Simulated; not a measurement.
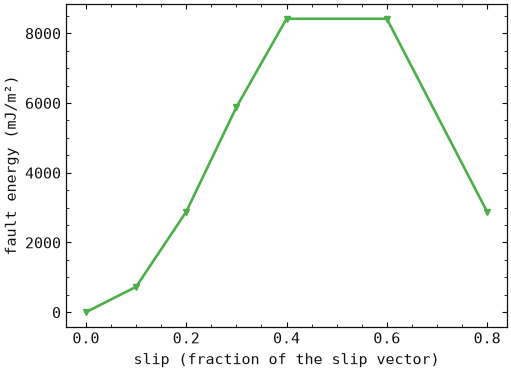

The plot gives the computed fault energy against slip for Ti₃C₂, space group P6_3/mmc (No. 194).

Structure:
```
CELL_PARAMETERS angstrom
-3.04209 0.00000 0.00000
-1.52104 -2.63453 0.00000
0.00000 0.00000 14.98465
ATOMIC_POSITIONS crystal
Ti 0.33333 0.33333 0.30099
Ti 0.66667 0.66667 0.80099
Ti 0.66667 0.66667 0.61341
Ti 0.33333 0.33333 0.11341
Ti 0.00000 0.00000 0.45720
Ti 0.00000 0.00000 0.95720
C 0.66667 0.66667 0.37158
C 0.33333 0.33333 0.87158
C 0.66667 0.66667 0.04282
C 0.33333 0.33333 0.54282
```

How it was computed, with an electronic-structure code: rigid slide of a crystal across a plane by tilting cell vector c, one fault a cell, unrelaxed, by plane-wave density functional theory with PAW datasets, free energies less that of the undisturbed cell; scalar-relativistic. Level: PBEsol, no spin polarisation.

wave cutoff 420 eV; k mesh 15×15×3; occupations Gaussian; smearing width 0.15 eV; k shift (0, 0, 0) (mesh steps); start relaxed; height of the cut 0 (fraction of cell vector c); slip vector (1, 0) (multiples of cell vectors a and b).

The points at slip 0.6 and 0.8 follow from computed ones by symmetry.

From this curve and the settings, what does the calculation give for the shear traction at the same points?

The shear traction goes from 0 GPa at slip 0.0 to −91 GPa at 0.8, not monotonically, with a high of 95 GPa at 0.3.

```
slip (fraction of the slip vector)  shear traction (GPa)
                               0.0                     0
                               0.1                    48
                               0.2                    91
                               0.3                    95
                               0.4                    67
                               0.6                   -67
                               0.8                   -91
```

Limits of the calculation: atoms far too close at some points of the scan.

Cost: 5 of the runs behind this (PBEsol single point; inputs of 10 atoms) needed 14 s to 2.1 min of wall time each (median 2 min), on 2 threads of AMD EPYC 7R43 (Zen 3). Launch command: `dft run input.yaml --threads 2 --pin off --max-ram 5120MiB --backend cpu --events-out ev --progress --plain --runs-dir out`. The hosts were shared with other jobs. The program was a development build.
